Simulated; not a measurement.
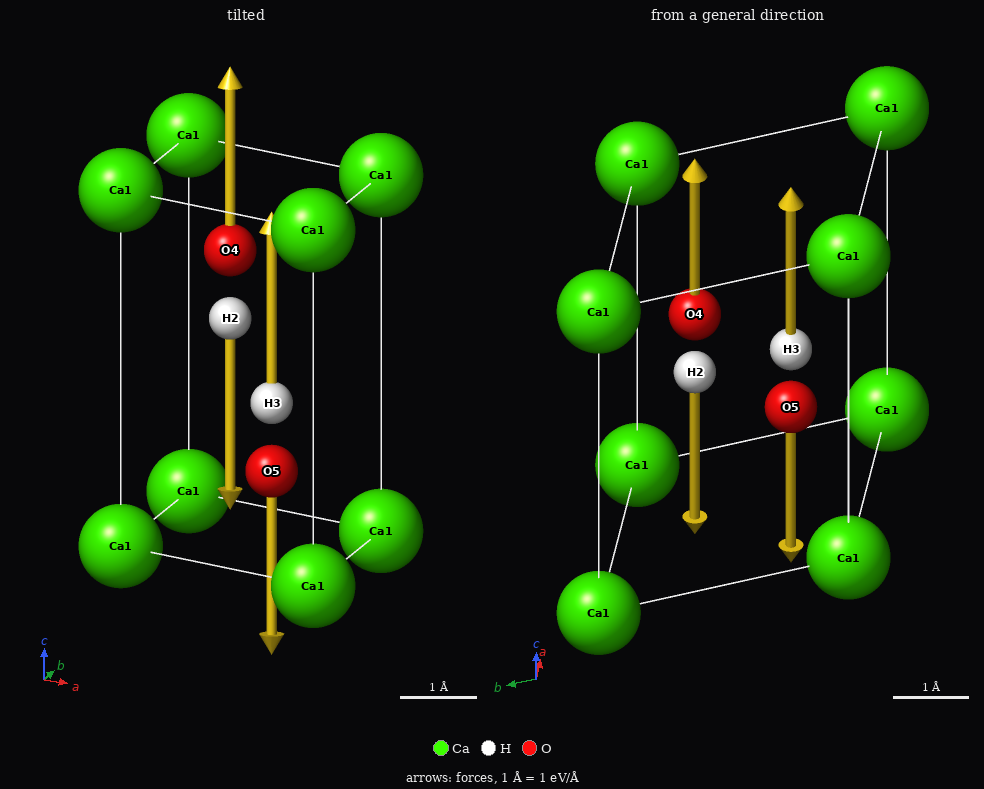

Spheres-only drawing of the structure, looking slightly off an axis and from a general direction. Lines trace the edges of the simulation cell. The arrows are the computed forces on the atoms.

System: CaH2O2. Electronic-structure method: DFT PBE+D3(BJ), scalar-relativistic, plane waves, PAW. Parameters: a basis cut at 420 eV, a 9×9×6 mesh of k-points, Gaussian smearing of 0.05 eV, no spin polarisation.

Would an optimiser stop at this geometry?

Answer. No. The atoms still feel forces of up to about 2.3 eV/Å, far above a usual threshold of 0.01 to 0.03 eV/Å.

The structure was taken from a structure as deposited in the Crystallography Open Database. The cell was then strained or its atoms displaced on purpose. It was run through an electronic-structure code as a DFT input.

The PBE+D3(BJ) single point behind this (5 atoms in its input) took 2.5 s of wall time on one thread (processor not recorded). The program was a development build.
